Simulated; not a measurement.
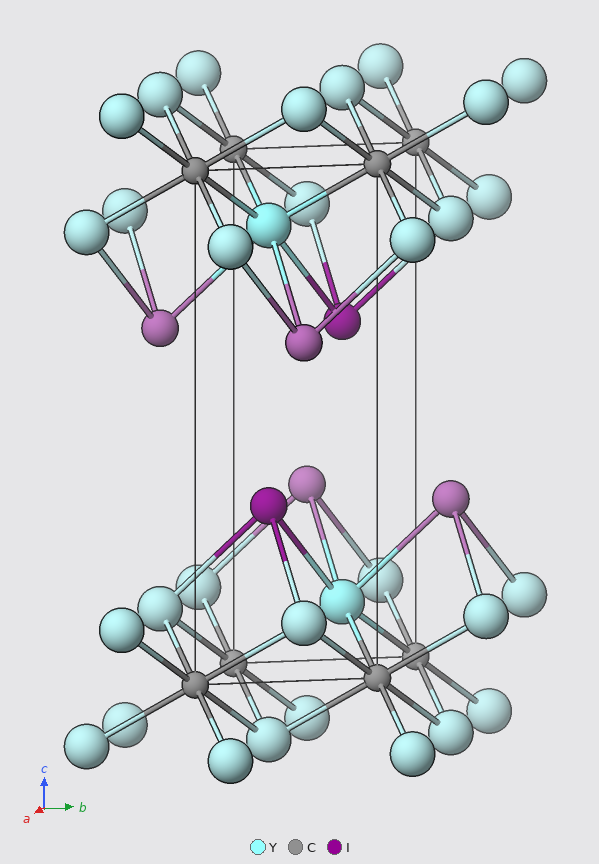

The figure gives a ball-and-stick picture of the atoms, viewed slightly off an axis. The frame is the conventional unit cell; atoms at its boundary are shown with their periodic copies. Bonded atoms from the next cells complete the picture, in fainter colours.

Y2C I2, space group P-3m1 (No. 164), a = 3.886 Å, b = 3.886 Å, c = 10.470 Å, α = 90.00°, β = 90.00°, γ = 120.00°. Provenance: a structure listed in the Materials Project. The cell was then strained or its atoms displaced on purpose. It was the input of a calculation with the program.

This one geometry was computed with an electronic-structure code (DFT, plane waves, PAW) at three levels of theory: PBE, HSE06 and r2SCAN.

How does the band gap change with the level of theory?

PBE: a gap of 0.52 eV, indirect; r2SCAN: a gap of 0.85 eV, indirect; HSE06: a gap of 1.22 eV, indirect.

Collect the results in a table.

| level | cutoff (eV) | k-mesh of the run's cell | gap (eV) | pressure (GPa) |
| --- | --- | --- | --- | --- |
| PBE | 420 | 12×12×4 | 0.52 | 0.2 |
| HSE06 | 420 | 6×6×2 | 1.22 | -0.5 |
| r2SCAN | 500 | 12×12×4 | 0.85 | 0.1 |

Gaps are taken on the k-mesh, the band path or extra points of each run.

Wall time of the runs with 5 atoms in the input: PBE single point, 5.7 s; r2SCAN single point, 14 s; HSE06 single point, 1.8 min. They ran on 4 threads of Arm Neoverse V1. This isn't a like-for-like benchmark. The hosts were shared, and the program was a development build.
